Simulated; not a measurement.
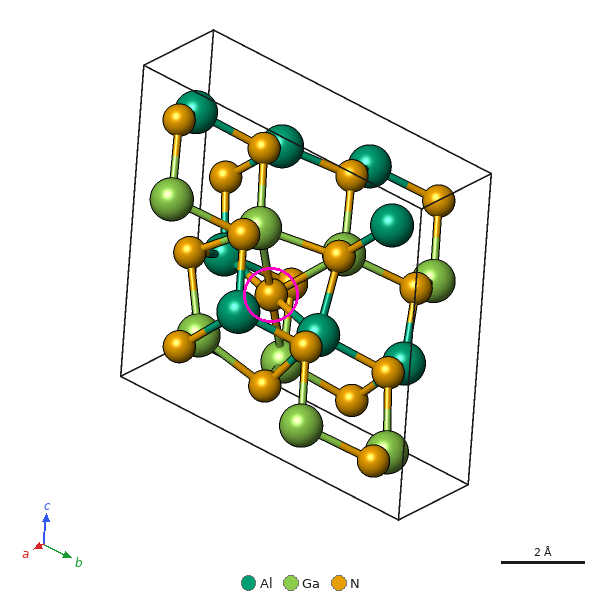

The image is a ball-and-stick drawing of a crystal, viewed slightly off an axis. The parallelepiped is the supercell. The host is AlGaN₂, in a cell of 32 sites, and the cell carries a charge of -2. A ring marks the defect's site.

### Where does the cell differ from the host, and how?

An interstitial nitrogen atom. It is bonded to four Ga and two Al in a distorted octahedral arrangement (about 2.2 Å to Ga, 2.0 Å to Al).

Theory: DFT PBE, scalar-relativistic, plane waves, PAW. Numerical settings: wavefunction cutoff 420 eV, k-point mesh 2×2×2, Gaussian smearing of 0.01 eV, collinear spins.

### Does the calculation give a net moment?

Yes, a net moment of 1.0 μB per cell in this solution.

The atoms were relaxed in the host's cell with the program, DFT PBE, scalar-relativistic, plane waves, PAW.

Timing: a run of the PBE relaxation behind this (33 atoms in its input) needed 81 s on 4 threads of Arm Neoverse V1, with a peak memory of 1.3 GiB. The machine was shared, and the program was a development build.
